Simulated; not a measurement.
System: HgS (space group Fm-3m).

How it was computed, with an electronic-structure code: plane-wave DFT, no spin polarisation; energies at scaled volumes of the given cell, shape and fractions fixed, counted from the fit's minimum, third-order Birch-Murnaghan fit. All runs: no spin polarisation.

k mesh 8×8×8; occupations Fermi–Dirac; smearing width 0.05 eV.

Settings that differ: RPBE + D4: density cutoff 1680 eV, wave cutoff 420 eV, potentials built-in PAW; PBE: density cutoff 3590 eV, wave cutoff 898 eV, potentials PseudoDojo standard; rPW86-PBE + rVV10: density cutoff 2100 eV, wave cutoff 420 eV, potentials built-in PAW.

What does the calculation give for the pressure against volume, with one curve for each functional? The cases: RPBE + D4; PBE; rPW86-PBE + rVV10.

The fitted equilibrium volumes, smallest first, are RPBE + D4 20.492, PBE 21.499, rPW86-PBE + rVV10 22.078 Å³/atom. The fitted bulk moduli, smallest first, are PBE 67.1, rPW86-PBE + rVV10 67.5, RPBE + D4 77.3 GPa. For RPBE + D4, the pressure falls from 0.23 GPa at volume 20.43 Å³/atom to −6.69 GPa at 23.04 Å³/atom, and changes sign near 20.50 Å³/atom. For PBE, the pressure falls from 3.90 GPa at volume 20.43 Å³/atom to −3.88 GPa at 23.04 Å³/atom, and changes sign near 21.51 Å³/atom.

RPBE + D4:
```
volume (Å³/atom)  pressure (GPa)
           20.43            0.23
           20.87           -1.33
           21.30           -2.71
           21.74           -3.91
           22.17           -4.97
           22.60           -5.89
           23.04           -6.69
```

PBE:
```
volume (Å³/atom)  pressure (GPa)
           20.43            3.90
           20.87            2.17
           21.30            0.64
           21.74           -0.72
           22.17           -1.91
           22.60           -2.96
           23.04           -3.88
```

rPW86-PBE + rVV10:
```
volume (Å³/atom)  pressure (GPa)
           20.43            6.35
           20.87            4.39
           21.30            2.65
           21.74            1.10
           22.17           -0.28
           22.60           -1.50
           23.04           -2.59
```

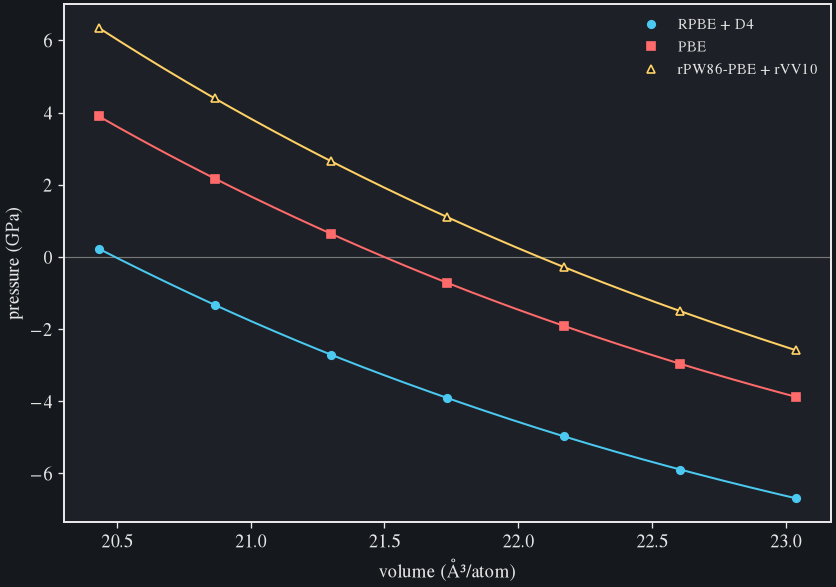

Caveats: the fit and the printed pressures may not fully agree, or the minimum may lie near the end of the range (RPBE + D4); the functional was run on potentials made for another functional (RPBE + D4, rPW86-PBE + rVV10); spin-orbit coupling left out, heavy elements.

Cost: 24 timed runs behind this (inputs of 2 atoms) took 0.49 to 6.5 s of wall time each (median 0.83 s), on 2 threads of Intel Xeon Platinum 8581C (Emerald Rapids). For example: RPBE+D4 single point (7 runs), 0.49 to 0.65 s each; PBE single point (7 runs), 0.82 to 1.1 s each; RPBE+D4 equation of state, 3.7 s; PBE equation of state, 6.5 s. This isn't a like-for-like benchmark. The hosts were shared, so the times are rough. The program was a development build.
